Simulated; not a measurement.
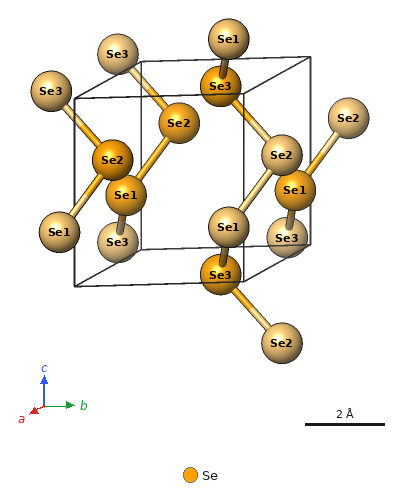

Figure 1. The input geometry (ball-and-stick view of the cell of the calculation, seen slightly off an axis; neighbours outside the cell are drawn fainter; atoms are numbered from 1 in the order of the input). Near neighbours in the crystal (not all of them lie inside the picture): Se has 2 Se at 2.37 Å.

**Se: geometry relaxation (part 1 of 2)**

The run: geometry relaxation of Se (P3₁21, 3 atoms in the cell). Method and program: DFT PBE, scalar-relativistic, plane waves, PAW, no spin polarisation.

The structure derives from an entry of the Crystallography Open Database. Figures and captions count atoms from 1; the log counts them from 0 in places.

**Log**
```
Engine: dft, aarch64-unknown-linux-gnu
Pseudopotentials: kind: paw
Pseudopotential: Se, paw, valence charge 16, recommended cutoff 420 eV (normal), Se.paw
Functional definition: PBE
  parameter kappa = 0.804
  parameter beta = 0.06672455060314922
  exchange = pbe_x(kappa = kappa, mu = beta*pi^2/3)
  correlation = pbe_c(beta = beta)
Crystal: 3 atoms, lattice volume = 81.782 Å³
Basis set: ecut = 420 eV, 1583 PW (Γ), exchange–correlation on 60×60×72 points (8 copies of the dense FFT grid, shifted against one another)
Bands: 29, of which v1, the nominal top of the filled ones, is band 24 counted from 1 (23 counted from 0)
Symmetry: 6 space group operations
Space group: P3121 (ITA 152), of the structure as read, at distance tolerance 4.3e-5 Å
k-points: 34 of 216 (time reversal used)
Non-local potential: Se, projectors of the file, l = 0: 2, l = 1: 2, l = 2: 3, l = 3: 1
PAW form: soft (Blöchl's): semilocal exchange-correlation on the pseudo side does not see the compensation charge
PAW one-centre angular grid: Se, 590 points (default); XC on 64 Gauss nodes
Initial density: superposition of atomic densities (neutral atoms: chi_scale 0, normalization atom), corrected by the library's trained network
Initial wavefunctions: pseudopotential atomic-orbital guess
Functional: x = pbe(κ = 0.804, μ = 0.2195149727645171), c = pbe(β = 0.06672455060314922)
SCF iter   1: F=—  HF=-16407.198064 eV  |F-HF|=—  |Δ(HF+E_count)|=         —  Δρ=1.32e-3  dr2=9.10e-4  ethr=1.77e-3  ⟨swp⟩=6.2  Hψ=4270  notcnv=0
preconditioner: auto → Resta (q_TF=auto, 2.496 Å⁻¹)  ε∞=3.8  [insulator: Δε(μ)=1.016 eV  Ē_g=10.449 eV  σ=0.020 eV  W_gap=1.00  n_scr=20 (ndim 8)  ℏωp=17.4 eV  f_vac=0.095  D(μ)=0.00/eV (n_scr^D=0)  ε∞_Penn≈3.8]
SCF iter   2: F=—  HF=-16407.198467 eV  |F-HF|=—  |Δ(HF+E_count)|=   4.03e-4  Δρ=7.98e-4  dr2=3.34e-4  ethr=1.90e-6  ⟨swp⟩=2.1  Hψ=2212  notcnv=0  defer=34
SCF iter   3: F=—  HF=-16407.198820 eV  |F-HF|=—  |Δ(HF+E_count)|=   3.53e-4  Δρ=2.55e-4  dr2=4.24e-5  ethr=6.97e-7  ⟨swp⟩=3.0  Hψ=1904  notcnv=0  defer=34
SCF iter   4: F=—  HF=-16407.198875 eV  |F-HF|=—  |Δ(HF+E_count)|=   5.45e-5  Δρ=7.16e-5  dr2=2.75e-6  ethr=8.84e-8  ⟨swp⟩=2.0  Hψ=1258  notcnv=0  defer=34
SCF iter   5: F=—  HF=-16407.198877 eV  |F-HF|=—  |Δ(HF+E_count)|=   2.22e-6  Δρ=1.83e-5  dr2=3.60e-7  ethr=5.74e-9  ⟨swp⟩=2.0  Hψ=1768  notcnv=0  defer=34
SCF iter   6: F=-16407.198877 eV  HF=-16407.198877 eV  |F-HF|=4.78e-8  |Δ(HF+E_count)|=   6.65e-8  Δρ=6.86e-6  dr2=4.63e-8  ethr=2.08e-10  ⟨swp⟩=11.1  Hψ=8395  notcnv=0
SCF 1 converged in 6 iterations: F = -16407.198877 eV  dr2 = 4.63e-8
  Residual-converged pass: ⟨swp⟩=1.0  Hψ=1123  notcnv=0  max |occ|·‖R‖ = 7.0e-9 eV (tolerance 1.0e-8 eV)  dr2=4.63e-8  dr2_onsite=6.11e-8  max |Δocc| = 1.3e-295
  greatest PAW one-centre occupation: 1.000 electrons in one spin orbital (limit 2), on the Se atom at site 1 (counted from 0), in its partial waves of l = 2
relax step   1: F+E_penalty+E_count = -16407.19887709 eV  Δ(F+E_penalty+E_count) = +0.000e0 eV  max|allowed force component| = 4.005e-1 eV/Å  Δτ_max = 0.0000 Å  P = +2.783 GPa  Ω = 81.782 Å³  (6 SCF iters, dr2 threshold 1.00e-7 eV, accepted)
Crystal: 3 atoms, lattice volume = 89.304 Å³
Basis set: ecut = 420 eV, 1787 PW (Γ), exchange–correlation on 60×60×72 points (8 copies of the dense FFT grid, shifted against one another)
Initial density: handed on by an earlier stage of this run
Initial wavefunctions: those handed on with the density
iter 1 solved again at ethr=1.14e-5 eV; its pass at ethr=3.10e-3 eV (dr2=5.46e-3 eV) is discarded
SCF iter   1: F=—  HF=-16407.233379 eV  |F-HF|=—  |Δ(HF+E_count)|=         —  Δρ=2.75e-3  dr2=5.53e-3  ethr=1.14e-5  ⟨swp⟩=2.0  Hψ=6039  notcnv=0
preconditioner: auto → Resta (q_TF=auto, 2.460 Å⁻¹)  ε∞=3.7  [insulator: Δε(μ)=0.891 eV  Ē_g=10.189 eV  σ=0.020 eV  W_gap=1.00  n_scr=22 (ndim 8)  ℏωp=16.7 eV  f_vac=0.138  D(μ)=0.00/eV (n_scr^D=0)  ε∞_Penn≈3.7]
SCF iter   2: F=—  HF=-16407.233191 eV  |F-HF|=—  |Δ(HF+E_count)|=   1.87e-4  Δρ=1.61e-3  dr2=2.09e-3  ethr=1.14e-5  ⟨swp⟩=2.0  Hψ=1103  notcnv=0
SCF iter   3: F=—  HF=-16407.233460 eV  |F-HF|=—  |Δ(HF+E_count)|=   2.69e-4  Δρ=2.61e-4  dr2=6.39e-5  ethr=4.35e-6  ⟨swp⟩=2.0  Hψ=1462  notcnv=0
SCF iter   4: F=—  HF=-16407.233481 eV  |F-HF|=—  |Δ(HF+E_count)|=   2.09e-5  Δρ=1.12e-4  dr2=1.14e-5  ethr=1.33e-7  ⟨swp⟩=2.0  Hψ=1802  notcnv=0
SCF iter   5: F=—  HF=-16407.233504 eV  |F-HF|=—  |Δ(HF+E_count)|=   2.25e-5  Δρ=3.01e-5  dr2=1.09e-6  ethr=2.38e-8  ⟨swp⟩=2.0  Hψ=1802  notcnv=0
SCF iter   6: F=-16407.233505 eV  HF=-16407.233505 eV  |F-HF|=1.73e-7  |Δ(HF+E_count)|=   1.63e-6  Δρ=1.07e-5  dr2=8.95e-8  ethr=6.25e-10  ⟨swp⟩=12.1  Hψ=9939  notcnv=0
SCF 2 converged in 6 iterations: F = -16407.233505 eV  dr2 = 8.95e-8
  greatest PAW one-centre occupation: 1.000 electrons in one spin orbital (limit 2), on the Se atom at site 2 (counted from 0), in its partial waves of l = 2
relax step   2: F+E_penalty+E_count = -16407.23350532 eV  Δ(F+E_penalty+E_count) = -3.463e-2 eV  max|allowed force component| = 8.261e-3 eV/Å  Δτ_max = 0.0296 Å  P = -0.356 GPa  Ω = 89.304 Å³  energy of the carried Pulay correction = -4.227e-4 eV  (6 SCF iters, dr2 threshold 3.00e-7 eV, accepted)
Crystal: 3 atoms, lattice volume = 88.300 Å³
Basis set: ecut = 420 eV, 1739 PW (Γ), exchange–correlation on 60×60×72 points (8 copies of the dense FFT grid, shifted against one another)
iter 1 solved again at ethr=8.80e-7 eV; its pass at ethr=3.10e-3 eV (dr2=4.23e-4 eV) is discarded
SCF iter   1: F=—  HF=-16407.236618 eV  |F-HF|=—  |Δ(HF+E_count)|=         —  Δρ=8.21e-4  dr2=4.51e-4  ethr=8.80e-7  ⟨swp⟩=3.0  Hψ=5885  notcnv=0
preconditioner: auto → Resta (q_TF=auto, 2.465 Å⁻¹)  ε∞=3.7  [insulator: Δε(μ)=0.969 eV  Ē_g=10.216 eV  σ=0.020 eV  W_gap=1.00  n_scr=20 (ndim 8)  ℏωp=16.8 eV  f_vac=0.124  D(μ)=0.00/eV (n_scr^D=0)  ε∞_Penn≈3.7]
SCF iter   2: F=—  HF=-16407.236567 eV  |F-HF|=—  |Δ(HF+E_count)|=   5.12e-5  Δρ=4.56e-4  dr2=1.53e-4  ethr=8.80e-7  ⟨swp⟩=1.0  Hψ=986  notcnv=0
SCF iter   3: F=—  HF=-16407.236535 eV  |F-HF|=—  |Δ(HF+E_count)|=   3.21e-5  Δρ=5.76e-5  dr2=3.22e-6  ethr=3.18e-7  ⟨swp⟩=2.0  Hψ=1292  notcnv=0
SCF iter   4: F=—  HF=-16407.236536 eV  |F-HF|=—  |Δ(HF+E_count)|=   7.10e-7  Δρ=3.16e-5  dr2=8.86e-7  ethr=6.25e-10  ⟨swp⟩=12.9  Hψ=10488  notcnv=0
SCF iter   5: F=-16407.236537 eV  HF=-16407.236537 eV  |F-HF|=1.68e-7  |Δ(HF+E_count)|=   8.31e-7  Δρ=1.25e-5  dr2=1.82e-7  ethr=6.25e-10  ⟨swp⟩=9.9  Hψ=8479  notcnv=0
SCF 3 converged in 5 iterations: F = -16407.236537 eV  dr2 = 1.82e-7
  greatest PAW one-centre occupation: 1.000 electrons in one spin orbital (limit 2), on the Se atom at site 0 (counted from 0), in its partial waves of l = 2
relax step   3: F+E_penalty+E_count = -16407.23653678 eV  Δ(F+E_penalty+E_count) = -3.031e-3 eV  max|allowed force component| = 1.638e-2 eV/Å  Δτ_max = 0.0081 Å  P = -0.063 GPa  Ω = 88.300 Å³  energy of the carried Pulay correction = -3.684e-4 eV  (5 SCF iters, dr2 threshold 3.00e-7 eV, accepted)
Crystal: 3 atoms, lattice volume = 88.394 Å³
iter 1 solved again at ethr=4.73e-8 eV; its pass at ethr=3.10e-3 eV (dr2=2.27e-5 eV) is discarded
SCF iter   1: F=—  HF=-16407.236788 eV  |F-HF|=—  |Δ(HF+E_count)|=         —  Δρ=1.78e-4  dr2=2.89e-5  ethr=4.73e-8  ⟨swp⟩=3.0  Hψ=5808  notcnv=0
preconditioner: auto → Resta (q_TF=auto, 2.464 Å⁻¹)  ε∞=3.7  [insulator: Δε(μ)=0.993 eV  Ē_g=10.221 eV  σ=0.020 eV  W_gap=1.00  n_scr=20 (ndim 8)  ℏωp=16.8 eV  f_vac=0.125  D(μ)=0.00/eV (n_scr^D=0)  ε∞_Penn≈3.7]
SCF iter   2: F=—  HF=-16407.236761 eV  |F-HF|=—  |Δ(HF+E_count)|=   2.65e-5  Δρ=9.84e-5  dr2=9.62e-6  ethr=4.73e-8  ⟨swp⟩=1.0  Hψ=986  notcnv=0
SCF iter   3: F=—  HF=-16407.236761 eV  |F-HF|=—  |Δ(HF+E_count)|=   5.48e-7  Δρ=1.56e-5  dr2=2.26e-7  ethr=2.00e-8  ⟨swp⟩=2.0  Hψ=1292  notcnv=0
SCF iter   4: F=-16407.236761 eV  HF=-16407.236761 eV  |F-HF|=9.26e-8  |Δ(HF+E_count)|=   2.39e-8  Δρ=1.02e-5  dr2=8.80e-8  ethr=2.14e-10  ⟨swp⟩=10.9  Hψ=9344  notcnv=0
SCF 4 converged in 4 iterations: F = -16407.236761 eV  dr2 = 8.80e-8
relax step   4: F+E_penalty+E_count = -16407.23676098 eV  Δ(F+E_penalty+E_count) = -2.242e-4 eV  max|allowed force component| = 1.034e-2 eV/Å  Δτ_max = 0.0008 Å  P = +0.006 GPa  Ω = 88.394 Å³  energy of the carried Pulay correction = -3.735e-4 eV  (4 SCF iters, dr2 threshold 1.03e-7 eV, accepted)
Crystal: 3 atoms, lattice volume = 88.883 Å³
iter 1 solved again at ethr=1.16e-7 eV; its pass at ethr=3.10e-3 eV (dr2=5.59e-5 eV) is discarded
SCF iter   1: F=—  HF=-16407.236966 eV  |F-HF|=—  |Δ(HF+E_count)|=         —  Δρ=2.82e-4  dr2=5.55e-5  ethr=1.16e-7  ⟨swp⟩=3.0  Hψ=5857  notcnv=0
preconditioner: auto → Resta (q_TF=auto, 2.462 Å⁻¹)  ε∞=3.7  [insulator: Δε(μ)=1.021 eV  Ē_g=10.223 eV  σ=0.020 eV  W_gap=1.00  n_scr=20 (ndim 8)  ℏωp=16.7 eV  f_vac=0.129  D(μ)=0.00/eV (n_scr^D=0)  ε∞_Penn≈3.7]
SCF iter   2: F=—  HF=-16407.236939 eV  |F-HF|=—  |Δ(HF+E_count)|=   2.68e-5  Δρ=1.52e-4  dr2=1.61e-5  ethr=1.16e-7  ⟨swp⟩=1.7  Hψ=1202  notcnv=0
SCF iter   3: F=—  HF=-16407.236940 eV  |F-HF|=—  |Δ(HF+E_count)|=   1.42e-6  Δρ=2.46e-5  dr2=5.29e-7  ethr=3.34e-8  ⟨swp⟩=2.0  Hψ=1802  notcnv=0
SCF iter   4: F=—  HF=-16407.236940 eV  |F-HF|=—  |Δ(HF+E_count)|=   3.77e-9  Δρ=1.24e-5  dr2=1.12e-7  ethr=1.10e-9  ⟨swp⟩=2.0  Hψ=1802  notcnv=0
SCF iter   5: F=—  HF=-16407.236940 eV  |F-HF|=—  |Δ(HF+E_count)|=   1.06e-7  Δρ=2.24e-6  dr2=5.21e-9  ethr=1.39e-11  ⟨swp⟩=6.5  Hψ=7018  notcnv=0
SCF iter   6: F=-16407.236940 eV  HF=-16407.236940 eV  |F-HF|=5.68e-10  |Δ(HF+E_count)|=  6.66e-10  Δρ=5.70e-7  dr2=3.43e-10  ethr=1.09e-11  ⟨swp⟩=7.0  Hψ=6015  notcnv=0
SCF 5 converged in 6 iterations: F = -16407.236940 eV  dr2 = 3.43e-10
relax step   5: F+E_penalty+E_count = -16407.23694031 eV  Δ(F+E_penalty+E_count) = -1.793e-4 eV  max|allowed force component| = 1.326e-3 eV/Å  Δτ_max = 0.0036 Å  P = +0.047 GPa  Ω = 88.883 Å³  energy of the carried Pulay correction = -4.000e-4 eV  (6 SCF iters, dr2 threshold 6.68e-9 eV, accepted)
Crystal: 3 atoms, lattice volume = 89.464 Å³
iter 1 solved again at ethr=9.38e-8 eV; its pass at ethr=3.10e-3 eV (dr2=4.50e-5 eV) is discarded
SCF iter   1: F=—  HF=-16407.237032 eV  |F-HF|=—  |Δ(HF+E_count)|=         —  Δρ=2.42e-4  dr2=3.04e-5  ethr=9.38e-8  ⟨swp⟩=3.0  Hψ=5863  notcnv=0
preconditioner: auto → Resta (q_TF=auto, 2.459 Å⁻¹)  ε∞=3.7  [insulator: Δε(μ)=1.032 eV  Ē_g=10.218 eV  σ=0.020 eV  W_gap=1.00  n_scr=20 (ndim 8)  ℏωp=16.7 eV  f_vac=0.133  D(μ)=0.00/eV (n_scr^D=0)  ε∞_Penn≈3.7]
SCF iter   2: F=—  HF=-16407.237007 eV  |F-HF|=—  |Δ(HF+E_count)|=   2.56e-5  Δρ=1.33e-4  dr2=8.95e-6  ethr=6.34e-8  ⟨swp⟩=1.0  Hψ=986  notcnv=0
SCF iter   3: F=—  HF=-16407.237010 eV  |F-HF|=—  |Δ(HF+E_count)|=   2.87e-6  Δρ=1.74e-5  dr2=1.90e-7  ethr=1.86e-8  ⟨swp⟩=2.6  Hψ=1678  notcnv=0
SCF iter   4: F=—  HF=-16407.237010 eV  |F-HF|=—  |Δ(HF+E_count)|=   8.16e-8  Δρ=8.72e-6  dr2=6.52e-8  ethr=3.97e-10  ⟨swp⟩=2.0  Hψ=1802  notcnv=0
SCF iter   5: F=-16407.237010 eV  HF=-16407.237010 eV  |F-HF|=4.20e-9  |Δ(HF+E_count)|=   5.64e-8  Δρ=1.66e-6  dr2=2.55e-9  ethr=1.97e-11  ⟨swp⟩=6.3  Hψ=6511  notcnv=0
SCF 6 converged in 5 iterations: F = -16407.237010 eV  dr2 = 2.55e-9
relax step   6: F+E_penalty+E_count = -16407.23700961 eV  Δ(F+E_penalty+E_count) = -6.930e-5 eV  max|allowed force component| = 3.052e-4 eV/Å  Δτ_max = 0.0039 Å  P = +0.009 GPa  Ω = 89.464 Å³  energy of the carried Pulay correction = -4.313e-4 eV  (5 SCF iters, dr2 threshold 9.46e-9 eV, accepted)
Basis set: ecut = 420 eV, 1787 PW (Γ), exchange–correlation on 64×64×72 points (8 copies of the dense FFT grid, shifted against one another)
Initial wavefunctions: pseudopotential atomic-orbital guess (no wavefunctions were taken with the density)
iter 1 solved again at ethr=3.00e-7 eV; its pass at ethr=3.10e-3 eV (dr2=1.44e-4 eV) is discarded
SCF iter   1: F=—  HF=-16407.213359 eV  |F-HF|=—  |Δ(HF+E_count)|=         —  Δρ=1.00e-3  dr2=3.06e-5  ethr=3.00e-7  ⟨swp⟩=2.6  Hψ=6359  notcnv=0
preconditioner: auto → Resta (q_TF=auto, 2.459 Å⁻¹)  ε∞=3.7  [insulator: Δε(μ)=1.033 eV  Ē_g=10.223 eV  σ=0.020 eV  W_gap=1.00  n_scr=20 (ndim 8)  ℏωp=16.7 eV  f_vac=0.134  D(μ)=0.00/eV (n_scr^D=0)  ε∞_Penn≈3.7]
SCF iter   2: F=—  HF=-16407.231148 eV  |F-HF|=—  |Δ(HF+E_count)|=   1.78e-2  Δρ=5.06e-4  dr2=5.08e-6  ethr=6.37e-8  ⟨swp⟩=2.0  Hψ=1462  notcnv=0
SCF iter   3: F=—  HF=-16407.237077 eV  |F-HF|=—  |Δ(HF+E_count)|=   5.93e-3  Δρ=1.13e-4  dr2=7.52e-7  ethr=1.06e-8  ⟨swp⟩=3.0  Hψ=2048  notcnv=0
SCF iter   4: F=—  HF=-16407.237370 eV  |F-HF|=—  |Δ(HF+E_count)|=   2.93e-4  Δρ=2.09e-5  dr2=1.61e-7  ethr=1.57e-9  ⟨swp⟩=2.0  Hψ=1802  notcnv=0
SCF iter   5: F=—  HF=-16407.237379 eV  |F-HF|=—  |Δ(HF+E_count)|=   8.63e-6  Δρ=4.18e-6  dr2=3.06e-8  ethr=3.35e-10  ⟨swp⟩=2.0  Hψ=1802  notcnv=0
SCF iter   6: F=—  HF=-16407.237379 eV  |F-HF|=—  |Δ(HF+E_count)|=   7.05e-8  Δρ=5.19e-7  dr2=2.65e-10  ethr=6.38e-11  ⟨swp⟩=2.0  Hψ=1292  notcnv=0
SCF iter   7: F=-16407.237379 eV  HF=-16407.237379 eV  |F-HF|=3.64e-12  |Δ(HF+E_count)|=   1.37e-9  Δρ=1.36e-7  dr2=2.79e-11  ethr=1.00e-12  ⟨swp⟩=6.0  Hψ=4925  notcnv=0
SCF 7 converged in 7 iterations: F = -16407.237379 eV  dr2 = 2.79e-11
relax step   7: F+E_penalty+E_count = -16407.23737876 eV  Δ(F+E_penalty+E_count) = -3.692e-4 eV  max|allowed force component| = 4.725e-6 eV/Å  Δτ_max = 0.0000 Å  P = +0.006 GPa  Ω = 89.464 Å³  stress off target by 9.27e-3 GPa  SCF on the basis re-selected at this cell (its energy is not comparable with the rows above)  (7 SCF iters)
```

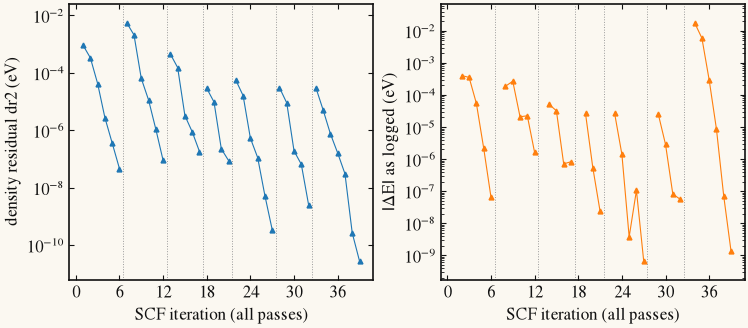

Figure 2. Convergence of the self-consistent field: density residual dr2 and size of the energy change against the SCF iteration. The dotted lines part the SCF passes of the relaxation: geometry steps, rejected trials and re-solves on a re-selected basis. The 7 passes take 4 to 7 iterations each, 39 in all.

Time and hardware: a run of the PBE cell relaxation behind this (3 atoms in its input) needed 64 s on one thread of Arm Neoverse V2, with a peak memory of 0.35 GiB. The command was `dft run input.yaml --threads 1 --pin off --max-ram 2560MiB --backend cpu --events-out ev --progress --plain --runs-dir out`. The host was shared, so the time is rough. The program was a development build.
